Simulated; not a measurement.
System: C, space group R-3m (No. 166).

The given structure:
```xyz
10
Lattice="1.2557 0.7250 10.3360 -1.2557 0.7250 10.3360 0.0000 -1.4499 10.3360" Properties=species:S:1:pos:R:3 pbc="T T T"
C     0.0000    0.0000    0.7696
C     0.0000    0.0000   30.2384
C     0.0000    0.0000    3.3704
C     0.0000    0.0000   27.6376
C     0.0000    0.0000    4.9107
C     0.0000    0.0000   26.0973
C     0.0000    0.0000   11.6234
C     0.0000    0.0000   19.3845
C     0.0000    0.0000   13.1887
C     0.0000    0.0000   17.8193
```

Method: biaxial strain in the xy plane and strain along z of a crystal, fractional coordinates fixed, by plane-wave density functional theory with PAW datasets, free energies less that of the undisturbed cell. Level: r2SCAN, no spin polarisation.

- wave cutoff: 500 eV
- k mesh: 12×12×12
- occupations: Gaussian
- smearing width: 0.05 eV
- k shift: (0, 0, 0) (mesh steps)
- start: relaxed

Predict the map of the energy change over strain zz and strain xx = yy. The grid: strain zz −0.08, −0.04, 0, 0.04, 0.08 ; strain xx = yy −0.08, −0.04, 0, 0.04, 0.08.

At the origin the energy is lower than all eight neighbouring grid points, so a minimum lies at or close to the given structure. The energy change is least, 0 meV/atom, at strain zz of 0 and strain xx = yy of 0, and largest, 569 meV/atom, at strain zz of −0.08 and strain xx = yy of −0.08. Near the origin the softest direction lies along strain zz; the curvature across the valley is 2.1 times that along it.

Energy change (meV/atom); rows strain xx = yy, columns strain zz:
|  | −0.08 | −0.04 | 0 | 0.04 | 0.08 |
| --- | --- | --- | --- | --- | --- |
| −0.08 | 569 | 417 | 364 | 385 | 463 |
| −0.04 | 271 | 127 | 82 | 110 | 194 |
| 0 | 177 | 40 | 0 | 33 | 120 |
| 0.04 | 235 | 103 | 67 | 103 | 192 |
| 0.08 | 403 | 275 | 243 | 281 | 371 |

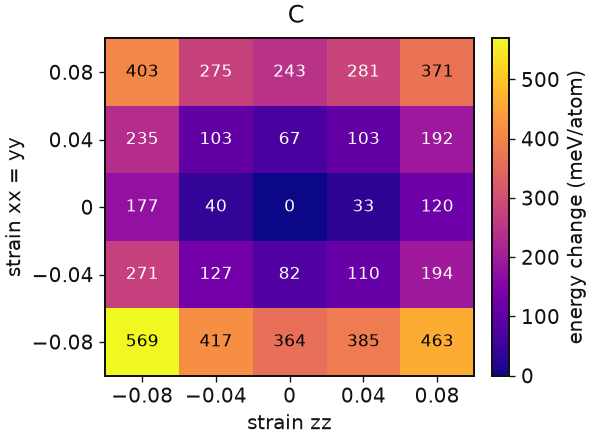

Run times: 24 of the runs behind this (r2SCAN single point; inputs of 10 atoms) took 4.4 to 9.7 s of wall time each (median 5.6 s), on 2 threads of AMD EPYC 9R45 (Zen 5) or Intel Xeon 6975P-C (Granite Rapids). Launch command: `dft run input.yaml --threads 2 --pin off --max-ram 5120MiB --backend cpu --events-out ev --progress --plain --runs-dir out`. The hosts were shared, and the program was a development build.
